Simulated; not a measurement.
CuI

```
Cu I
1.0
     6.64758    0.00000    0.00000
     0.00000    6.90969    0.00000
     0.00000    0.00000    4.23175
Cu I
4 4
Direct
  0.00000 0.58532 0.75000
  0.50000 0.08532 0.75000
  0.00000 0.41468 0.25000
  0.50000 0.91468 0.25000
  0.00000 0.21410 0.75000
  0.50000 0.71410 0.75000
  0.00000 0.78590 0.25000
  0.50000 0.28590 0.25000
```

Space group Cmcm; a cell that goes back to a database of computed crystals (as listed there, or changed since), not necessarily the ambient phase; computed without spin polarisation.

Theory: DFT, LDA, PAW with the program's default frozen-core files, scalar-relativistic; relaxation of atoms.

In a PAW calculation such maps are meaningful between the atoms, not at the nuclei.

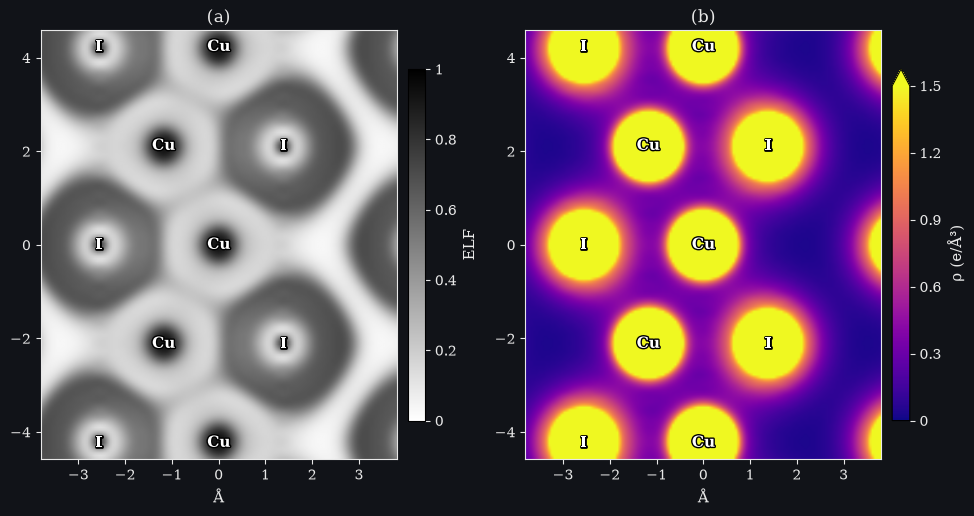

Figure 1. (a) ELF; (b) valence electron density on the (100) plane of the conventional cell.

Question: Read the bonding off the picture.

Answer: The section cuts through Cu and I sites.
Cu–Cu (2.42 Å): the density is about 0.34 e/Å³ at the midpoint; the ELF is about 0.25 at the midpoint (no localised pair shows between them).
Cu–I (2.53 Å): ρ is about 0.47 e/Å³ halfway; the ELF is about 0.50 at the midpoint.
Between the atoms the lowest density in this plane is 0.04 e/Å³.
The features right at Cu lie inside the PAW spheres, where the map follows smoothed inner orbitals and isn't to be read closely.

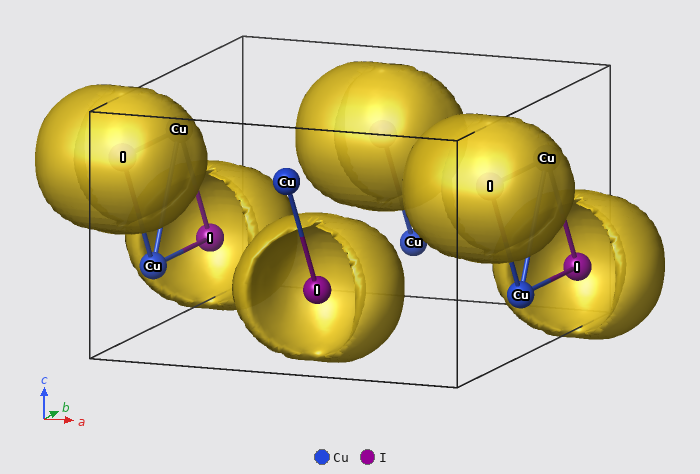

Figure 2. Isosurface of the ELF at 0.65 (yellow), seen slightly off an axis. Only the valence region is drawn (cores and ρ < 0.01 e/Å³ removed). Sticks mark near contacts.

Question: Identify the bonds, lone pairs and shells in this picture.

Answer: The surface consists of four regions wrapped around I (the valence shell of each), counted in one cell of 8 atoms. Regions shared between cells count once.

Question: Does the calculation make it a metal, or give it a gap?

Answer: It is gapped, with a Kohn–Sham gap of 0.79 eV on the k-point mesh (the band edges may lie off the mesh, which would make the gap smaller).

Run time: the LDA relaxation behind this (4 atoms in its input) took 11 s on one thread of Intel Xeon Platinum 8488C (Sapphire Rapids), with a peak memory of 0.43 GiB. Command: `dft run input.yaml --threads 1 --pin off --max-ram 3072MiB --backend cpu --events-out ev --progress --plain --runs-dir out`. The host was shared, so the time is rough. The program was a development build.
